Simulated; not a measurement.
# Al$_{16}$P$_{16}$H (charge +1): nudged elastic band (part 3 of 3)

The same run, continued: Al$_{16}$P$_{16}$H (defect cell, 33 atoms in the cell, total charge +1); DFT PBEsol, scalar-relativistic, plane waves, PAW, no spin polarisation; cutoff 420 eV, 2×2×2 k-mesh, Gaussian smearing of 0.02 eV. The structure derives from a Materials Project entry. It belongs to a series of runs on one base structure; here: climbing-image band for the jump of H by 3.84 A.

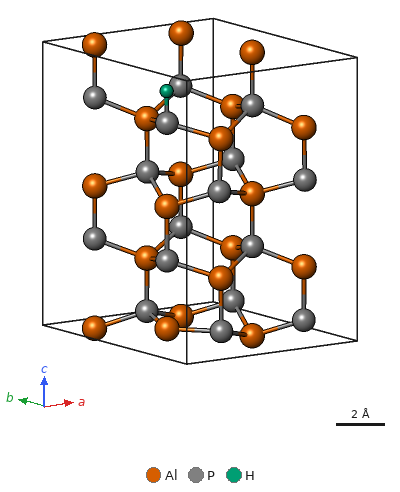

Fig. 1: The starting structure (ball-and-stick view of the cell of the calculation, seen at an oblique angle).

## The last band as extended XYZ, continued
```
33
Lattice="3.8617 -6.6886 0.0000 -7.7234 -0.0000 0.0000 0.0000 0.0000 -12.6793" Properties=species:S:1:pos:R:3:forces:R:3 image=2 energy=-20270.70429
Al   -1.9093   -1.1387   -6.3663    0.0007   0.0012  -0.0032
Al   -1.9219   -1.0994  -12.7834    0.0017  -0.0010  -0.0014
Al   -0.0142   -4.4500   -6.3470    0.0013  -0.0004  -0.0012
Al   -0.0105   -4.4515  -12.7845   -0.0039   0.0002   0.0041
Al   -5.7717   -1.1260   -6.3730   -0.0019   0.0000  -0.0012
Al   -5.7853   -1.1183  -12.7562    0.0007   0.0011  -0.0004
Al   -3.8300   -4.4650   -6.3673   -0.0004   0.0007   0.0008
Al   -3.8698   -4.4731  -12.7857    0.0038   0.0006  -0.0111
Al    0.0117   -2.2237   -3.2272    0.0012   0.0023  -0.0006
Al    0.0273   -2.1992   -9.5233    0.0026  -0.0017  -0.0007
Al    1.9303   -5.5723   -3.2421    0.0006  -0.0010  -0.0006
Al    1.7055   -5.4424   -9.4029   -0.0040  -0.0021  -0.0020
Al   -3.8450   -2.2381   -3.2126   -0.0011   0.0011  -0.0029
Al   -3.8709   -2.2202   -9.5272   -0.0006  -0.0033   0.0008
Al   -1.9295   -5.5854   -3.2268   -0.0003  -0.0027  -0.0003
Al   -1.9415   -5.6109   -9.5237    0.0016   0.0002  -0.0007
P    -1.9232   -1.1178   -4.0036    0.0001  -0.0004   0.0020
P    -1.8641   -1.0062  -10.3742   -0.0084  -0.0051  -0.0093
P    -0.0061   -4.4547   -3.9905   -0.0004   0.0005   0.0004
P    -0.1141   -4.3916  -10.3963    0.0015   0.0032   0.0028
P    -5.7706   -1.1264   -4.0058    0.0008  -0.0002  -0.0001
P    -5.7607   -1.1318  -10.3726   -0.0036  -0.0001  -0.0004
P    -3.8544   -4.4624   -4.0042    0.0006  -0.0006   0.0022
P    -3.9194   -4.5687  -10.3785   -0.0098  -0.0178   0.0129
P     0.0060   -2.2203   -0.8497   -0.0003   0.0011   0.0023
P     0.0214   -2.2331   -7.1681    0.0008  -0.0007   0.0019
P     1.9175   -5.5655   -0.8643   -0.0008  -0.0003   0.0015
P     1.9318   -5.5742   -7.1010    0.0011   0.0044   0.0041
P    -3.8510   -2.2345   -0.8261    0.0002   0.0010   0.0003
P    -3.8317   -2.2460   -7.1833   -0.0013  -0.0023   0.0012
P    -1.9346   -5.5824   -0.8493    0.0009  -0.0005  -0.0025
P    -1.9162   -5.5896   -7.1683   -0.0013   0.0019  -0.0013
H    -0.8484    0.4969  -10.4532    0.0177   0.0208   0.0026
33
Lattice="3.8617 -6.6886 0.0000 -7.7234 -0.0000 0.0000 0.0000 0.0000 -12.6793" Properties=species:S:1:pos:R:3:forces:R:3 image=3 energy=-20271.08207
Al   -1.9324   -1.1487   -6.3522   -0.0076  -0.0063   0.0023
Al   -1.8949   -1.0866  -12.7019    0.0044  -0.0018   0.0191
Al   -0.0095   -4.4512   -6.3302   -0.0017  -0.0068   0.0033
Al    0.0361   -4.4320  -12.7053    0.0087  -0.0006   0.0208
Al   -5.7740   -1.1324   -6.3640   -0.0056  -0.0062   0.0015
Al   -5.8107   -1.1066  -12.7198   -0.0106  -0.0034   0.0077
Al   -3.8428   -4.4718   -6.3521   -0.0073  -0.0097   0.0026
Al   -3.7995   -4.4074  -12.9174    0.0132   0.0089  -0.0330
Al    0.0127   -2.2190   -3.2068   -0.0041  -0.0057   0.0050
Al   -0.0314   -2.2358   -9.4918   -0.0188  -0.0155   0.0076
Al    1.9468   -5.5697   -3.2277   -0.0012  -0.0055   0.0023
Al    1.8262   -5.6084   -9.3842    0.0221  -0.0457   0.0061
Al   -3.8478   -2.2194   -3.2050   -0.0036  -0.0005   0.0016
Al   -3.9060   -2.1623   -9.5666   -0.0111   0.0061  -0.0090
Al   -1.9095   -5.5742   -3.2117    0.0026  -0.0027   0.0031
Al   -1.8610   -5.6456   -9.5039    0.0158  -0.0131   0.0045
P    -1.9214   -1.1159   -3.9822   -0.0035  -0.0058   0.0049
P    -1.9411   -1.1019  -10.3213   -0.0220  -0.0282   0.0126
P     0.0117   -4.4477   -3.9666    0.0002  -0.0042   0.0052
P     0.0005   -4.4485  -10.3264    0.0221  -0.0199   0.0168
P    -5.7753   -1.1140   -3.9887   -0.0042  -0.0029   0.0036
P    -5.8437   -1.1374  -10.3536   -0.0232  -0.0065   0.0054
P    -3.8388   -4.4502   -3.9767    0.0005  -0.0025   0.0068
P    -3.8577   -4.5287  -10.1966    0.0142   0.0042   0.0443
P     0.0036   -2.2188   -0.8282   -0.0038  -0.0047   0.0043
P     0.0086   -2.2333   -7.1359   -0.0059  -0.0054   0.0078
P     1.9588   -5.5514   -0.8302    0.0066  -0.0027   0.0078
P     1.9220   -5.5880   -7.0597   -0.0047  -0.0085   0.0098
P    -3.8444   -2.1595   -0.8112   -0.0029   0.0131   0.0029
P    -3.8545   -2.2620   -7.1957   -0.0097  -0.0092  -0.0028
P    -1.8742   -5.5712   -0.8209    0.0107  -0.0044   0.0067
P    -1.9153   -5.5881   -7.1453   -0.0044  -0.0056   0.0045
H    -0.6682    1.3928  -11.2584    0.0347   0.2017  -0.1860
33
Lattice="3.8617 -6.6886 0.0000 -7.7234 -0.0000 0.0000 0.0000 0.0000 -12.6793" Properties=species:S:1:pos:R:3:forces:R:3 image=4 energy=-20271.23700
Al   -1.9186   -1.1202   -6.3475    0.0021  -0.0005   0.0041
Al   -1.9020   -1.1293  -12.6633   -0.0027   0.0021  -0.0022
Al    0.0038   -4.4475   -6.3458   -0.0007   0.0029   0.0036
Al   -0.0011   -4.4252  -12.6629    0.0000  -0.0036  -0.0026
Al   -5.7992   -1.1212   -6.3460   -0.0033  -0.0002   0.0037
Al   -5.8210   -1.1277  -12.6625    0.0036   0.0019  -0.0032
Al   -3.8593   -4.4583   -6.3000   -0.0005  -0.0014   0.0169
Al   -3.8641   -4.4553  -13.5097    0.0016  -0.0010   0.0028
Al    0.0020   -2.2285   -3.1733   -0.0012  -0.0002   0.0036
Al    0.0029   -2.2290   -9.4948    0.0001  -0.0002  -0.0030
Al    1.8818   -5.6023   -3.2149    0.0012   0.0002   0.0006
Al    1.8775   -5.6052   -9.4540   -0.0027  -0.0014  -0.0040
Al   -3.8598   -2.1701   -3.2148    0.0015  -0.0004   0.0037
Al   -3.8589   -2.1645   -9.4544   -0.0012   0.0043  -0.0056
Al   -1.8793   -5.6017   -3.2154   -0.0011   0.0013   0.0025
Al   -1.8726   -5.6052   -9.4471    0.0038  -0.0021  -0.0047
P    -1.9098   -1.1250   -3.9868   -0.0017   0.0010  -0.0028
P    -1.9242   -1.1161  -10.2984    0.0024  -0.0020   0.0016
P     0.0019   -4.4360   -3.9856   -0.0011  -0.0018  -0.0028
P     0.0013   -4.4544  -10.2976   -0.0015   0.0025   0.0020
P    -5.8096   -1.1251   -3.9858    0.0001   0.0021  -0.0031
P    -5.7939   -1.1149  -10.2973   -0.0029  -0.0007   0.0016
P    -3.8606   -4.4578   -3.8738    0.0007  -0.0010  -0.0014
P    -3.8580   -4.4591  -10.0307    0.0022  -0.0022  -0.0073
P     0.0006   -2.2279   -0.8004    0.0014  -0.0008  -0.0006
P     0.0029   -2.2295   -7.1387   -0.0010   0.0007   0.0025
P     1.8609   -5.6120   -0.8329   -0.0002  -0.0007   0.0044
P     1.9353   -5.5726   -7.0915    0.0022   0.0010  -0.0060
P    -3.8619   -2.1465   -0.8325    0.0001  -0.0003   0.0013
P    -3.8590   -2.2312   -7.0920    0.0010  -0.0021  -0.0048
P    -1.8640   -5.6106   -0.8331    0.0020  -0.0008   0.0011
P    -1.9289   -5.5732   -7.0861   -0.0005   0.0008  -0.0082
H     0.0237    2.2163  -11.4688   -0.0037   0.0025   0.0064
```

This output came from the following input.

## The input
```yaml
crystal:
  lattice:
    - [3.8616872922, -6.6886385929, 0.0]
    - [-7.7233745843, -1.0e-10, 0.0]
    - [0.0, 0.0, -12.6792606196]
  atoms:
    - { symbol: Al, position: [0.1664098988, 0.3334448761, 0.496870535] }
    - { symbol: Al, position: [0.1672637199, 0.3338935972, 1.0654968023] }
    - { symbol: Al, position: [0.6670453703, 0.3350631871, 0.5004845914] }
    - { symbol: Al, position: [0.6693439833, 0.3384067701, 0.9987058043] }
    - { symbol: Al, position: [0.1646745202, 0.8325288839, 0.5006191613] }
    - { symbol: Al, position: [0.1618438785, 0.8311636764, 0.998744716] }
    - { symbol: Al, position: [0.6670432809, 0.8323667999, 0.5005033981] }
    - { symbol: Al, position: [0.6693794592, 0.8313939203, 0.9986761291] }
    - { symbol: Al, position: [0.3375492066, 0.1624094162, 0.2535520044] }
    - { symbol: Al, position: [0.3379047437, 0.1619859056, 0.7456249238] }
    - { symbol: Al, position: [0.8245765018, 0.1624992849, 0.2535950388] }
    - { symbol: Al, position: [0.8234487961, 0.1619748043, 0.7450841594] }
    - { symbol: Al, position: [0.3375367573, 0.6755540856, 0.2535508686] }
    - { symbol: Al, position: [0.3378375084, 0.6763909032, 0.7456620135] }
    - { symbol: Al, position: [0.833152974, 0.6668248206, 0.2502731152] }
    - { symbol: Al, position: [0.832997823, 0.6667495647, 0.748846967] }
    - { symbol: P, position: [0.1666197812, 0.3335267818, 0.3055186848] }
    - { symbol: P, position: [0.1661845474, 0.3333272012, 0.791107258] }
    - { symbol: P, position: [0.6681420992, 0.3367865465, 0.3143386078] }
    - { symbol: P, position: [0.6668542889, 0.3340392525, 0.8121628971] }
    - { symbol: P, position: [0.1631724384, 0.8317989375, 0.3144314946] }
    - { symbol: P, position: [0.1657042378, 0.8331354901, 0.8122268848] }
    - { symbol: P, position: [0.6681004464, 0.8317895646, 0.3143549835] }
    - { symbol: P, position: [0.6668376452, 0.8333129846, 0.812140958] }
    - { symbol: P, position: [0.3395425403, 0.1609664065, 0.0656906302] }
    - { symbol: P, position: [0.3328431314, 0.1668519109, 0.5592965682] }
    - { symbol: P, position: [0.8219295555, 0.1611805994, 0.0657026279] }
    - { symbol: P, position: [0.8331329637, 0.1667654441, 0.5588704956] }
    - { symbol: P, position: [0.3395774594, 0.6790898809, 0.0656579973] }
    - { symbol: P, position: [0.3328575745, 0.666416626, 0.5593396668] }
    - { symbol: P, position: [0.8333802188, 0.666913269, 0.0631283708] }
    - { symbol: P, position: [0.8329674468, 0.6666727988, 0.5630218259] }
    - { symbol: H, position: [0.162609702, 0.3313517278, 0.9045299537] }
total_charge: 1
basis:
  ecutwfc: 420
  xc_grid: 2
kpoints:
  mp_grid: { grid: [2, 2, 2], shift: [0.0, 0.0, 0.0] }
hamiltonian:
  xc: pbesol
scf:
  occupations: { method: gaussian, width: 0.02 }
output:
  forces: true
neb:
  images: 3
  f_tol: 0.05
  max_iterations: 70
  order_check: false
  final_atoms:
    - { symbol: Al, position: [0.1674711161, 0.3321456362, 0.5006191613] }
    - { symbol: Al, position: [0.1688363236, 0.3306802022, 0.998744716] }
    - { symbol: Al, position: [0.6649368129, 0.3319821831, 0.5004845914] }
    - { symbol: Al, position: [0.6615932299, 0.3309372132, 0.9987058043] }
    - { symbol: Al, position: [0.1676332001, 0.834676481, 0.5005033981] }
    - { symbol: Al, position: [0.1686060797, 0.8379855389, 0.9986761291] }
    - { symbol: Al, position: [0.6665551239, 0.8329650227, 0.496870535] }
    - { symbol: Al, position: [0.6661064028, 0.8333701227, 1.0654968023] }
    - { symbol: Al, position: [0.3331751794, 0.1663281534, 0.2502731152] }
    - { symbol: Al, position: [0.3332504353, 0.1662482584, 0.748846967] }
    - { symbol: Al, position: [0.8375905838, 0.1751397904, 0.2535520044] }
    - { symbol: Al, position: [0.8380140944, 0.1759188381, 0.7456249238] }
    - { symbol: Al, position: [0.3244459144, 0.6619826717, 0.2535508686] }
    - { symbol: Al, position: [0.3236090968, 0.6614466053, 0.7456620135] }
    - { symbol: Al, position: [0.8375007151, 0.6620772169, 0.2535950388] }
    - { symbol: Al, position: [0.8380251957, 0.6614739918, 0.7450841594] }
    - { symbol: P, position: [0.1682010625, 0.3313735009, 0.3144314946] }
    - { symbol: P, position: [0.1668645099, 0.3325687476, 0.8122268848] }
    - { symbol: P, position: [0.6632134535, 0.3313555527, 0.3143386078] }
    - { symbol: P, position: [0.6659607475, 0.3328150364, 0.8121628971] }
    - { symbol: P, position: [0.1682104354, 0.8363108819, 0.3143549835] }
    - { symbol: P, position: [0.1666870154, 0.8335246607, 0.812140958] }
    - { symbol: P, position: [0.6664732182, 0.8330929995, 0.3055186848] }
    - { symbol: P, position: [0.6666727988, 0.8328573462, 0.791107258] }
    - { symbol: P, position: [0.333086731, 0.1664669498, 0.0631283708] }
    - { symbol: P, position: [0.3333272012, 0.1662946479, 0.5630218259] }
    - { symbol: P, position: [0.8390335935, 0.1785761338, 0.0656906302] }
    - { symbol: P, position: [0.8331480891, 0.1659912205, 0.5592965682] }
    - { symbol: P, position: [0.3209101191, 0.6604875784, 0.0656579973] }
    - { symbol: P, position: [0.333583374, 0.6664409486, 0.5593396668] }
    - { symbol: P, position: [0.8388194006, 0.6607489561, 0.0657026279] }
    - { symbol: P, position: [0.8332345559, 0.6663675196, 0.5588704956] }
    - { symbol: H, position: [-0.3313517278, -0.1687420258, 0.9045299537] }
```

Launched with:
```bash
dft run input.yaml --threads 4 --pin off --max-ram 8192MiB --backend cpu --events-out ev --progress --plain --runs-dir out
```

## Summary

```csv
quantity,value
outcome,converged
"highest image above the start",0.533 eV
"highest image above the end",0.533 eV
electrons treated,128
hardware,"4 threads of Arm Neoverse V1, 24 GiB of memory available, shared host"
wall time,5.5 min (CPU time 16 min)
peak memory,2.9 GiB
```

The order of the saddle point was not checked.
